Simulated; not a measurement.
Scan of the plane-wave cutoff (density cutoff scaled with it).
- system: Re (P6_3/mmc, 2 atoms in the cell; far from its equilibrium volume)
- method: DFT, PBE, PAW with the program's default frozen-core files, scalar-relativistic; 18×18×10 k-mesh, Fermi–Dirac smearing of 0.05 eV
ΔE is the free energy less its value at the largest setting, 800 eV.
Dashed lines or grey bands mark the tolerance: 1 meV/atom.
Values: 250 eV, 300 eV, 350 eV, 600 eV and 800 eV.

Question: How do the results converge (to 1 meV/atom)?

Answer: The free energy is within 1 meV/atom of the largest setting's value from 600 eV on. It is off by 1200 meV/atom at 250 eV, 130 meV/atom at 300 eV and 15 meV/atom at 350 eV (always above it). The smaller bases give higher energies, which fall towards the limit as the basis grows.

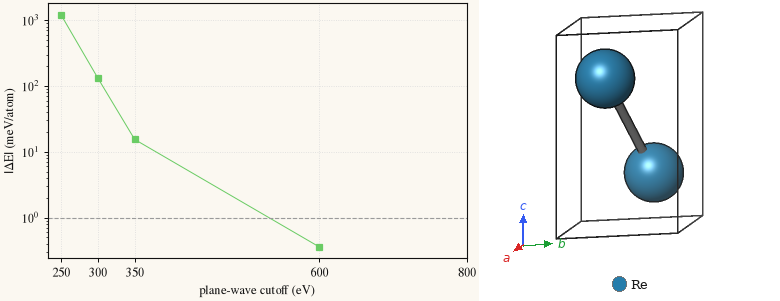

Beside the plot: the structure in its conventional cell.

Time and hardware: 5 timed runs behind this (inputs of 2 atoms) took 4 to 12 s of wall time each (median 5 s), on one thread of Arm Neoverse V1. The hosts were shared, so the times are rough. The program was a development build.
